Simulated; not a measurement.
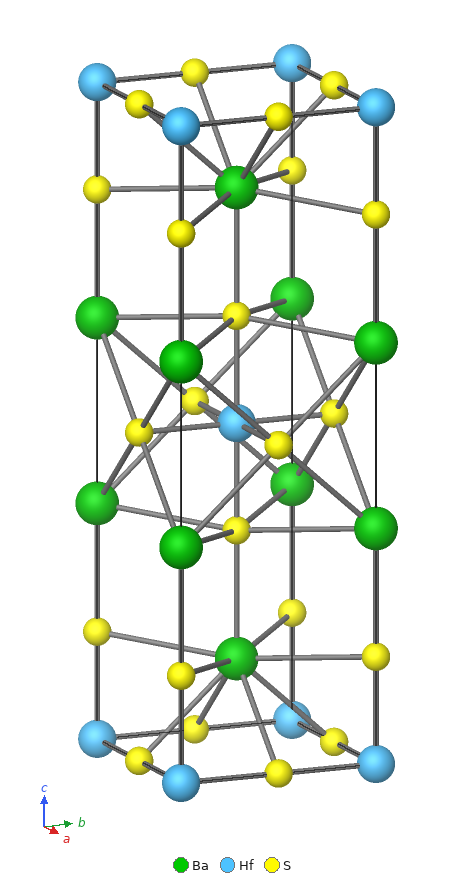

We look at a ball-and-stick model of the crystal slightly off an axis. The wireframe shows the conventional unit cell.

Edges and angles: a = 4.896 Å, b = 4.896 Å, c = 15.556 Å, α = 90.00°, β = 90.00°, γ = 90.00°.

**Count the atoms and give the formula.**

Ba$_{2}$HfS$_{4}$. The cell holds 4 Ba, 2 Hf, 8 S, counting shared atoms by their share.

**Give the crystal system and centring.**

Body-centred tetragonal.

**State the space group and its number.**

I4/mmm (No. 139), with Ba on 4e, Hf on 2a, S on 4c and S on 4e.

Origin of the cell: a structure listed in the Materials Project. A relaxation with the program, DFT, PBEsol, plane waves, PAW gave the geometry drawn.

The PBEsol relaxation behind this (7 atoms in its input) took 25 s (wall time) on 2 threads of AMD EPYC 7R13 (Zen 3), with a peak memory of 0.75 GiB. The host was shared, and the program was a development build.
